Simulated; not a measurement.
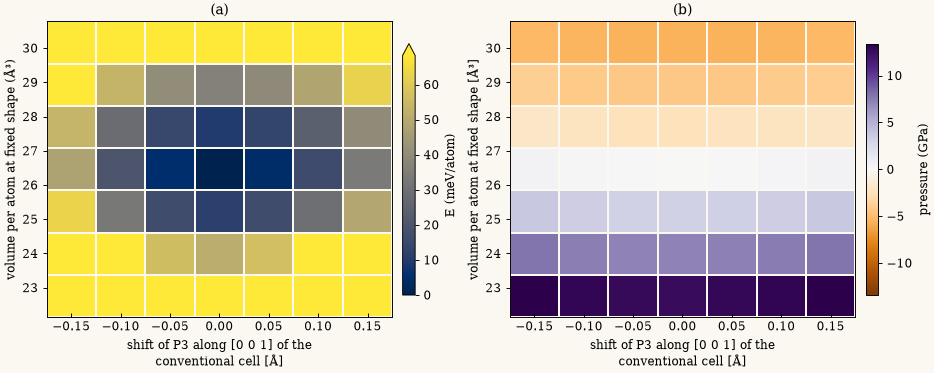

InP (P6_3mc, No. 186; 4 atoms in the cell). 
- The energy is mapped over a free internal coordinate and the cell.
- Coordinates scanned: (1) shift of P3 along [0 0 1] of the conventional cell, Cartesian (0 0 1), its symmetry partners moved as symmetry demands (measured in the relaxed cell); (2) volume per atom at fixed shape.
- Nothing is relaxed (all other coordinates fixed).
- The scan uses a 7 × 7 grid.
- Points are written as (first, second).
- All energies are given in meV/atom relative to the lowest grid point.
- The band gap closes in part of the range.
- All numbers below come from DFT PBE, scalar-relativistic, plane waves, PAW. Settings: cutoff 420 eV, k-mesh 9×9×6 in the order of the run's cell vectors, gaussian smearing 0.05 eV, no spin polarisation.

Panel (a) is the energy; panel (b) is the computed pressure, in GPa.

Drawn: one coloured cell a grid point, one colour for all values above the top of the scale.

Q: How does the pressure vary over the map, and what is it at the lowest grid point?

A: It runs from −5.7 GPa at (0.00 Å, 30.16 Å³) to 13.4 GPa at (0.15 Å, 22.75 Å³). At the lowest grid point, (0.00 Å, 26.46 Å³), it is 0.0 GPa. The pressure is minus the slope of the energy with volume, so it vanishes at the true minimum, which need not be a grid point.

```
second ↓, first →  −0.15  −0.10  −0.05  0.00  0.05  0.10  0.15
            30.16   −5.3   −5.5   −5.6  −5.7  −5.6  −5.5  −5.3
            28.93   −3.9   −4.1   −4.2  −4.3  −4.2  −4.1  −3.9
            27.69   −2.0   −2.3   −2.4  −2.4  −2.4  −2.2  −2.0
            26.46    0.5    0.2    0.0   0.0   0.1   0.2   0.5
            25.22    3.7    3.4    3.2   3.2   3.3   3.4   3.7
            23.99    7.9    7.5    7.3   7.3   7.4   7.6   7.9
            22.75   13.3   12.9   12.7  12.7  12.8  13.1  13.4
```

PAW datasets: the set soft_1.

Time and hardware: the run behind this (4 atoms in its input) needed 17 min of wall time on one thread of Arm Neoverse N1. The command was `dft run input.yaml --threads 1 --pin off --max-ram 2048MiB --backend cpu --events-out ev --progress --plain --runs-dir out`. The host was shared, so the time is rough. The program was a development build.
